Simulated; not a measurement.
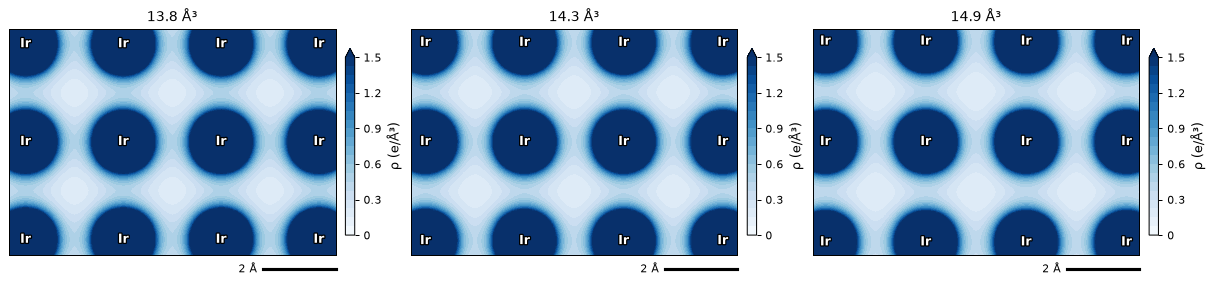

Ir. The valence pseudo-density of cells scaled evenly to different volumes (given per atom above each panel), on the (101) plane of each (indices in the axes of the cell below), at one length scale and on one colour scale.

Theory: Kohn-Sham DFT of a periodic cell, PBE, built-in PAW.

In a PAW calculation such maps are meaningful between the atoms, not at the nuclei.

The largest cell:

```cif
data_structure
_symmetry_space_group_name_H-M 'P 1'
_symmetry_Int_Tables_number 1
_cell_length_a 2.7622
_cell_length_b 2.7622
_cell_length_c 2.7622
_cell_angle_alpha 60.000
_cell_angle_beta 60.000
_cell_angle_gamma 60.000
_cell_volume 14.90
loop_
_atom_site_label
_atom_site_type_symbol
_atom_site_fract_x
_atom_site_fract_y
_atom_site_fract_z
_atom_site_occupancy
Ir1 Ir 0.00000 0.00000 0.00000 1
```

| volume (Å³/atom) | Ir–Ir contact in the plane (Å) | ρ at its midpoint (e/Å³) | pressure (GPa) | 
| --- | --- | --- | --- |
| 13.78 | 2.691 | 0.464 | 19.7 | 
| 14.06 | 2.709 | ? | ? | 
| 14.34 | 2.727 | 0.435 | 3.5 | 
| 14.90 | 2.762 | 0.408 | −9.3 | 

Estimate the missing row, and compare with the calculation.

Answer. Over the known rows ln ρ falls by 1.81 per Å of Ir–Ir distance (a least-squares line), which gives 0.449 e/Å³ at 2.709 Å; the calculation gives 0.449 e/Å³. For the pressure, a straight line in volume between the neighbouring rows gives 11.6 GPa; the calculation gives 11.2, lower because pressure rises ever faster on compression.

Cost: 4 timed runs behind this (PBE single point) needed 0.91 to 1 s of wall time each, on one thread of Intel Xeon at 2.3 GHz. Launch command: `dft run input.yaml --threads 1 --pin off --max-ram 3584MiB --backend cpu --events-out ev --progress --plain --runs-dir out`. The hosts were shared, so the times are rough. The program was a development build.
